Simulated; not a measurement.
**Al18N19 (cell with a defect): density, localisation and related maps**

The calculation's input:

```
crystal:
  lattice:
    - [-4.6953126295, 2.7108400105, 5.0180433211]
    - [0.0, -5.4216800211, 5.0180433211]
    - [4.6953126295, 2.7108400105, 5.0180433211]
  atoms:
    - { symbol: Al, position: [0.3886336308, 0.7219669642, 0.3886336308] }
    - { symbol: Al, position: [0.7219669642, 0.3886336308, 0.3886336308] }
    - { symbol: Al, position: [0.0553002975, 0.7219669642, 0.7219669642] }
    - { symbol: Al, position: [0.0547733712, 0.0626083726, 0.3776842009], spin: 0.1 }
    - { symbol: Al, position: [0.3886336308, 0.3886336308, 0.7219669642] }
    - { symbol: Al, position: [0.7219669642, 0.7219669642, 0.0553002975] }
    - { symbol: Al, position: [0.7219669642, 0.0553002975, 0.7219669642] }
    - { symbol: Al, position: [0.0560371527, 0.391864084, 0.0664566566], spin: 0.1 }
    - { symbol: Al, position: [0.3747781886, 0.0683809581, 0.0497103421], spin: 0.1 }
    - { symbol: Al, position: [0.7775225197, 0.7775225197, 0.4441891864] }
    - { symbol: Al, position: [0.1108558531, 0.4441891864, 0.4441891864] }
    - { symbol: Al, position: [0.4441891864, 0.7775225197, 0.7775225197] }
    - { symbol: Al, position: [0.4441891864, 0.1108558531, 0.4441891864] }
    - { symbol: Al, position: [0.7775225197, 0.4441891864, 0.7775225197] }
    - { symbol: Al, position: [0.1153120227, 0.7577618866, 0.0965759975], spin: 0.1 }
    - { symbol: Al, position: [0.1096365856, 0.1152907871, 0.7721589039], spin: 0.1 }
    - { symbol: Al, position: [0.4441891864, 0.4441891864, 0.1108558531] }
    - { symbol: Al, position: [0.7881980477, 0.1185364672, 0.0974469259], spin: 0.1 }
    - { symbol: "N", position: [0.5158108136, 0.8491441469, 0.5158108136] }
    - { symbol: "N", position: [0.8491441469, 0.5158108136, 0.5158108136] }
    - { symbol: "N", position: [0.1824774803, 0.8491441469, 0.8491441469] }
    - { symbol: "N", position: [0.1824774803, 0.1824774803, 0.5158108136] }
    - { symbol: "N", position: [0.5158108136, 0.5158108136, 0.8491441469] }
    - { symbol: "N", position: [0.8491441469, 0.8491441469, 0.1824774803] }
    - { symbol: "N", position: [0.8491441469, 0.1824774803, 0.8491441469] }
    - { symbol: "N", position: [0.1824774803, 0.5158108136, 0.1824774803] }
    - { symbol: "N", position: [0.5158108136, 0.1824774803, 0.1824774803] }
    - { symbol: "N", position: [0.5713663692, 0.5713663692, 0.2380330358] }
    - { symbol: "N", position: [0.8980260447, 0.2412179768, 0.2366344972], spin: 0.1 }
    - { symbol: "N", position: [0.2380330358, 0.5713663692, 0.5713663692] }
    - { symbol: "N", position: [0.2380785045, 0.9072348363, 0.2341130679], spin: 0.1 }
    - { symbol: "N", position: [0.5713663692, 0.2380330358, 0.5713663692] }
    - { symbol: "N", position: [0.9046997025, 0.5713663692, 0.9046997025] }
    - { symbol: "N", position: [0.9046997025, 0.9046997025, 0.5713663692] }
    - { symbol: "N", position: [0.2517999968, 0.2390077691, 0.9117486498], spin: 0.1 }
    - { symbol: "N", position: [0.5713663692, 0.9046997025, 0.9046997025] }
    - { symbol: "N", position: [0.057153516, 0.0588801404, 0.0831119805], spin: 0.1 }
  host:
    lattice:
      - [3.1302084196, 0.0, 0.0]
      - [-1.5651042098, 2.7108400105, 0.0]
      - [0.0, 0.0, 5.0180433211]
    atoms:
      - { symbol: Al, position: [0.6666666667, 0.3333333333, 0.4992342259] }
      - { symbol: Al, position: [0.3333333333, 0.6666666667, 0.9992342259] }
      - { symbol: "N", position: [0.6666666667, 0.3333333333, 0.8807657741] }
      - { symbol: "N", position: [0.3333333333, 0.6666666667, 0.3807657741] }
basis:
  ecutwfc: 420
  xc_grid: 2
kpoints:
  mp_grid: { grid: [2, 2, 2], shift: [0.5, 0.5, 0.5] }
hamiltonian:
  xc: pbe
scf:
  occupations: { method: gaussian, width: 0.01 }
output:
  forces: true
  stress: false
  eigenvalues: true
  populations: true
  charged_corrections:
    defect_position: [0.06944444, 0.06944444, 0.06944444]
    epsilon: [[8.2951, 0.0, 0.0], [0.0, 8.2951, 0.0], [0.0, 0.0, 9.8367]]
  write_density: true
  write_potential: true
  elf: true
  volumetric_format: npy
magnetization:
  spin_polarized: true
relax:
  adjacent_minimum: "off"
  f_tol: 0.025
  max_steps: 45
```

Run with:

```sh
dft run input.yaml --threads 4 --pin off --max-ram 10240MiB --backend cpu --events-out ev --progress --plain --runs-dir out
```

The fields are those of the run's last geometry, not of the input's.

Spin-polarised.

All numbers below come from DFT PBE, scalar-relativistic, plane waves, PAW.

In a PAW calculation such maps are meaningful between the atoms, not at the nuclei.

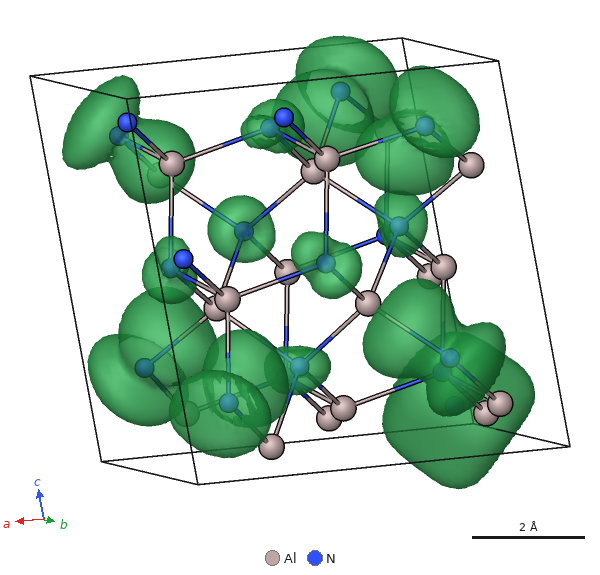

Figure 1. Isosurfaces of the spin density (up minus down) at +0.008 (green) and −0.008 e/Å³ (red), seen at an oblique angle. Sticks mark near contacts.

Question: Which atoms carry the moments, and with what signs?

Answer: The largest spin moments sit on N: +1.4 μB in one cell of 37 atoms, with smaller moments on other sites: N (up to +0.18 μB): with much of the spin spread outside that site. The cell of the calculation (37 atoms) carries 3.0 μB of net spin moment. Only one sign reaches the isovalue.

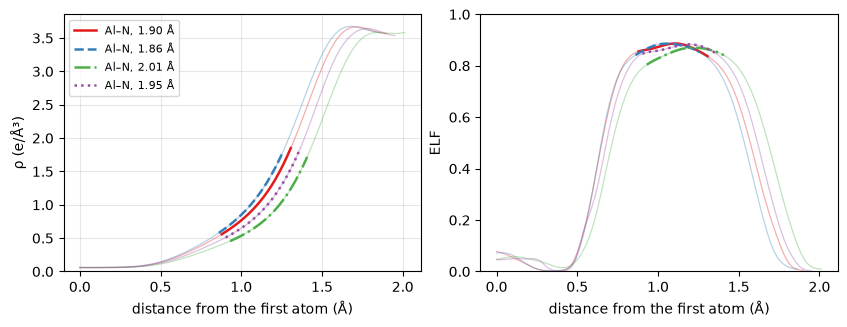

Figure 2. Valence charge density (pseudo) and electron localisation function along straight lines between neighbouring atoms. Thin, pale parts lie inside the atomic spheres.

Question: Compare the contacts.

Answer: Al–N (1.90 Å): ρ at the midpoint is about 0.67 e/Å³; the ELF peaks at about 0.90 in the valence shell of N, 0.8 Å from its nucleus, and is about 0.85 at the midpoint.
Al–N (1.86 Å): ρ is about 0.7 e/Å³ halfway; the ELF peaks at about 0.90 between the atoms (a shared but strongly polarised pair).
Al–N (2.01 Å): ρ is about 0.54 e/Å³ halfway; the ELF peaks at about 0.85 in the valence shell of N, 0.8 Å from its nucleus, and is about 0.85 at the midpoint.
Al–N (1.95 Å): ρ at the midpoint is about 0.61 e/Å³; the ELF peaks at about 0.90 in the valence shell of N, 0.8 Å from its nucleus, and is about 0.85 at the midpoint.

Question: Does the calculation make it a metal, or give it a gap?

Answer: It is gapped, with a Kohn–Sham gap of 1.1 eV on the k-point mesh, an upper bound to the gap of this method.

The PBE relaxation behind this (37 atoms in its input) needed 91 s (wall time) on 4 threads of AMD EPYC 7R43 (Zen 3), with a peak memory of 1.2 GiB. The machine was shared with other jobs. The program was a development build.
